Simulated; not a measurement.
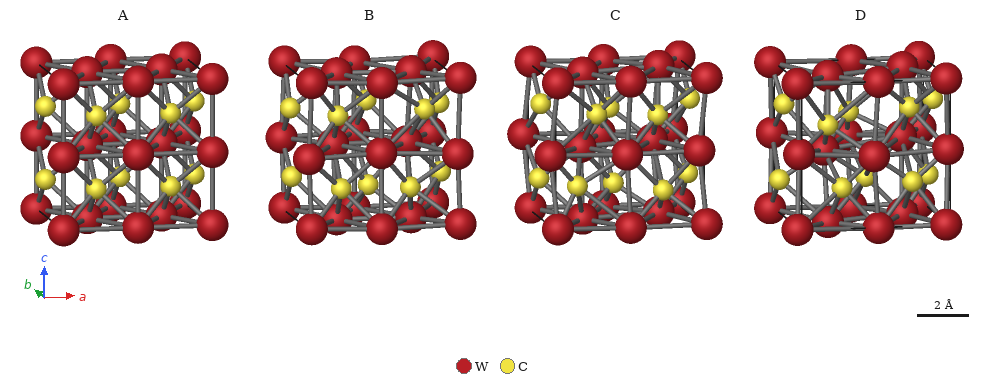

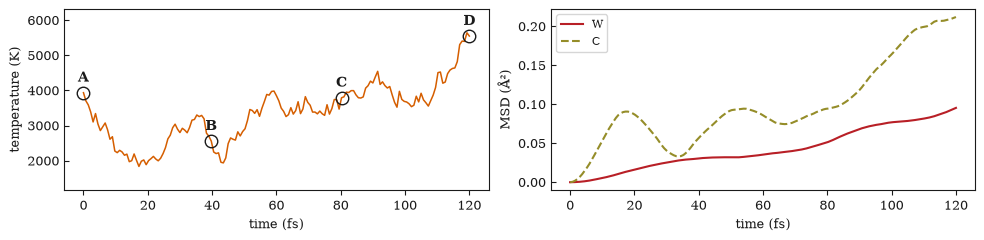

First-principles dynamics of a 16-atom cell of WC (set up in P-6m2), 120 fs long. The cell was cut from the crystal with space group P-6m2. Frames (A at 0 fs, B at 40 fs, C at 80 fs, D at 120 fs) and the history of the run. A ball-and-stick model of the simulation cell, seen slightly off an axis. Bonds to atoms that aren't drawn are left out.

Method: DFT PBE, scalar-relativistic, plane waves, PAW. Run with plane-wave cutoff 420 eV; k-point mesh 2 × 2 × 2; Fermi-Dirac smearing 0.36 eV; low-accuracy preset; volume 1.15 times that of the reference cell; Langevin thermostat (NVT); set temperature 4200 K; time step 0.75 fs; friction 0.02 per fs.

Describe the run.

Answer. The mean temperature in the second half is 3930 K (standard deviation 538 K). The temperature is still climbing (2975 K in the second quarter, 4213 K in the last), so the run isn't equilibrated. The potential energy still changes at the end, so equilibrium isn't shown. The potential energy in the second half lies on average 494 meV per atom above the first frame. Root-mean-square distances from the starting positions over the second half, with the common drift of all atoms taken out: C 0.37 Å, W 0.25 Å. The run lasts only 120 fs, too short to tell vibration from diffusion.

Limits of the set-up: the k-point mesh may be coarse for a cell with partly filled bands; the program's low-accuracy preset was used.

Cost: 19 min on 1 thread of Arm Neoverse V1 (shared host), peak memory 0.51 GiB.

PAW datasets: the set soft_1.
